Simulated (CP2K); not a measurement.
System: SrO (space group Fm-3m).

Computed with CP2K 2026.2: DFT in Gaussian orbitals with a plane-wave density, no spin polarisation; energies at scaled volumes of the given cell, shape and fractions fixed, counted from the fit's minimum, third-order Birch-Murnaghan fit. All runs: no spin polarisation.

k mesh 9×9×9; occupations Fermi–Dirac; density cutoff 8163 eV.

Settings that differ: PBEsol: potentials GTH-PBE-with-UZH-TZVP-basis, smearing width 0.05 eV; LDA: potentials GTH-PADE-with-UZH-TZVP-basis, smearing width 0.0259 eV.

Predict the energy against volume, with one curve for each functional. The cases: PBEsol; LDA.

The fitted equilibrium volumes, smallest first, are LDA 16.453, PBEsol 17.113 Å³/atom. The fitted bulk moduli, smallest first, are PBEsol 92.6, LDA 102.5 GPa.

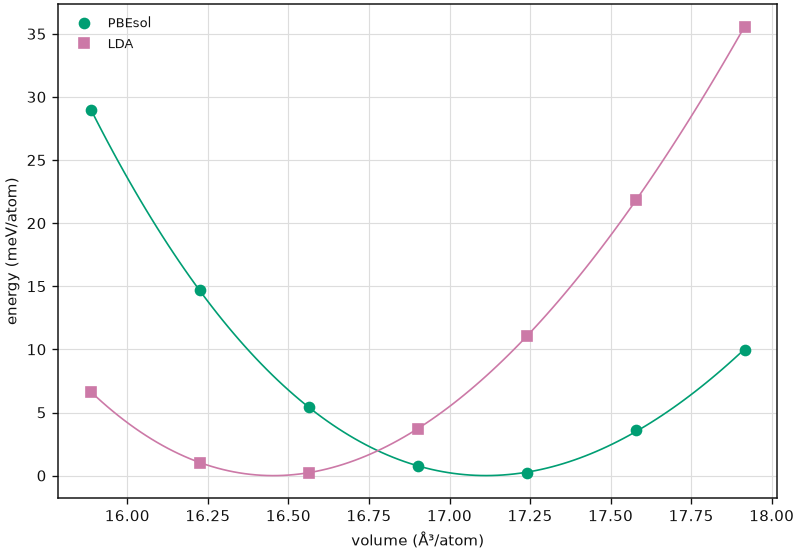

Time and hardware: of two timed runs behind this (inputs of 2 atoms), the shorter took 4.5 min of wall time and the longer 5.8 min, on one thread of Intel Xeon 6975P-C (Granite Rapids) or Intel Xeon Platinum 8488C (Sapphire Rapids). The hosts were shared with other jobs.
